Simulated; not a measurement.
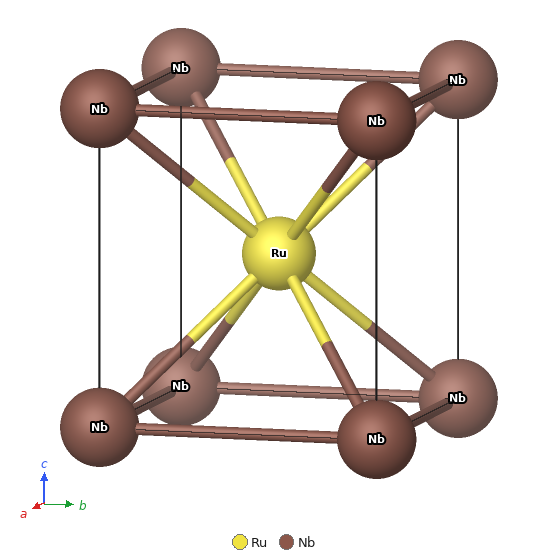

Shown here is a ball-and-stick view of the crystal, taken slightly off an axis. The edges of the simulation cell are marked.

```
CELL_PARAMETERS angstrom
3.07761 0.00000 0.00000
0.00000 3.07761 0.00000
0.00000 0.00000 3.43547
ATOMIC_POSITIONS crystal
Ru 0.50000 0.50000 0.50000
Nb 0.00000 0.00000 0.00000
```

Level of theory and settings: unnamed code, DFT, PAW plane waves, r2SCAN, plane waves up to 500 eV, 11×11×10 k-mesh, Fermi-Dirac smearing of 0.1 eV, no spin polarisation.

> List the Bader charges.

Nb +1.13 e; Ru -1.13 e.

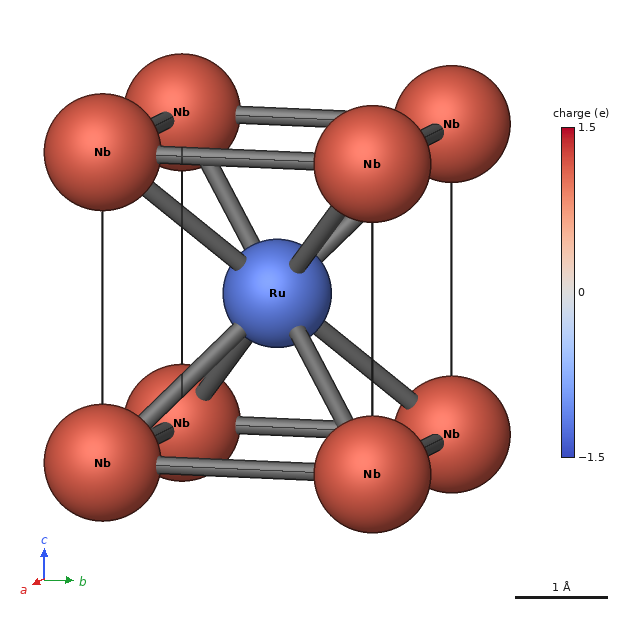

The atoms coloured by those charges.

The picture shows a structure as deposited in the Crystallography Open Database, scaled to 102.4 % of the listed volume; the geometry isn't optimised. It was run through an electronic-structure code as a DFT input.

At this level of theory the cell isn't at rest (stretched, at -7 GPa), so its distances can differ from those at equilibrium, the more so the softer the solid.

Run time: the run behind this (2 atoms in its input) needed 26 s on one thread (processor not recorded). The program was a development build.
